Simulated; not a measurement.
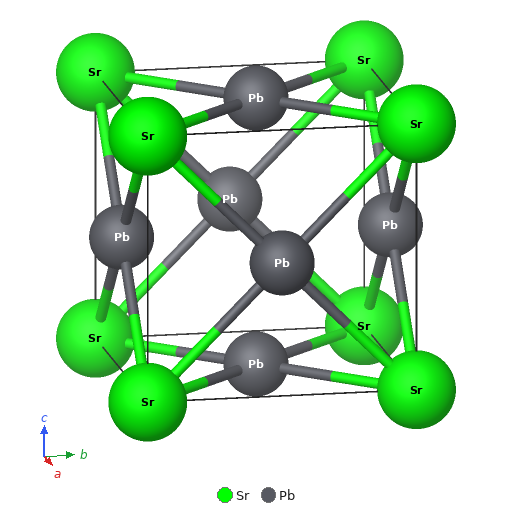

System: a slab cut from SrPb₃ (slab content Sr₂Pb₆), space group Pm-3m (No. 221). The picture shows the bulk cell.

Starting cell:
```yaml
crystal:
  lattice:
    - [5.05292, 0.00000, 0.00000]
    - [0.00000, 5.05292, 0.00000]
    - [0.00000, 0.00000, 5.05288]
  atoms:
    - { symbol: Sr, position: [0.00000, 0.00000, 0.00000] }
    - { symbol: Pb, position: [0.50000, 0.50000, 0.00000] }
    - { symbol: Pb, position: [0.00000, 0.50000, 0.50000] }
    - { symbol: Pb, position: [0.50000, 0.00000, 0.50000] }
```

How it was computed, with an electronic-structure code: spacing and rumpling of the atomic planes of a slab cut from the relaxed bulk cell along the Miller plane (conventional indices), bottom to top, after all atoms relax, plane waves with PAW datasets, Γ-centred k mesh. Level: PBE, no spin polarisation.

space group in which the indices count 123; Miller index h 0; Miller index k 0; Miller index l 1; top plane SrPb; bottom plane Pb; planes 4; surface cell (1, 1); slab thickness as cut 7.58 Å; vacuum 15 Å; surface area 25.53 Å²; surface a 5.053 Å; surface b 5.053 Å; surface angle 90 °; slab atoms 8; wave cutoff 420 eV; k mesh 7×7×1; occupations Gaussian; smearing width 0.1 eV; boundary dipole corrected.

What does the calculation give for the spacing change of each pair of planes? The cases: 1–2; 2–3; 3–4.

3–4 gives −0.178 Å, 1–2 −0.047 Å and 2–3 0.192 Å. The spacing to next, in Å, is 2.479 for 1–2, 2.718 for 2–3 and 2.349 for 3–4. The content of the two planes is Pb2 and SrPb for 1–2, SrPb and Pb2 for 2–3 and Pb2 and SrPb for 3–4.

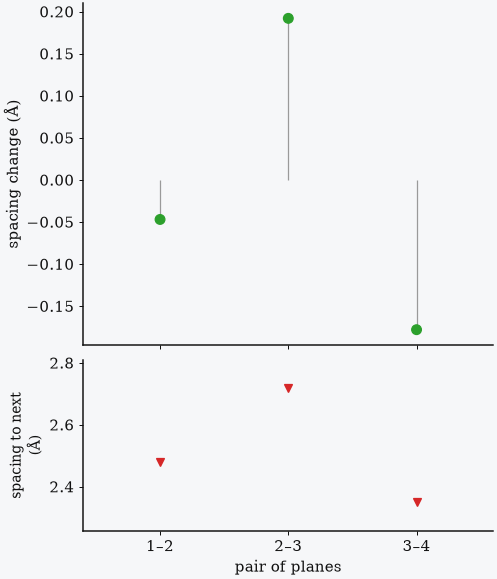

Limits of the calculation: no spin-orbit coupling, which matters for these elements; the slab's middle relaxes too; xc potential rough in thin density.

Wall times: PBE single point (2 runs, 4 to 8 atoms), 9.6 to 60 s each; PBE cell relaxation (4 atoms), 82 s; PBE relaxation (8 atoms), 4.7 min. They ran on 2 threads of AMD EPYC 7571. Launch command: `dft run input.yaml --threads 2 --pin off --max-ram 5632MiB --backend cpu --events-out ev --progress --plain --runs-dir out`. The times give a sense of scale, and aren't a controlled comparison. The hosts were shared, and the program was a development build.
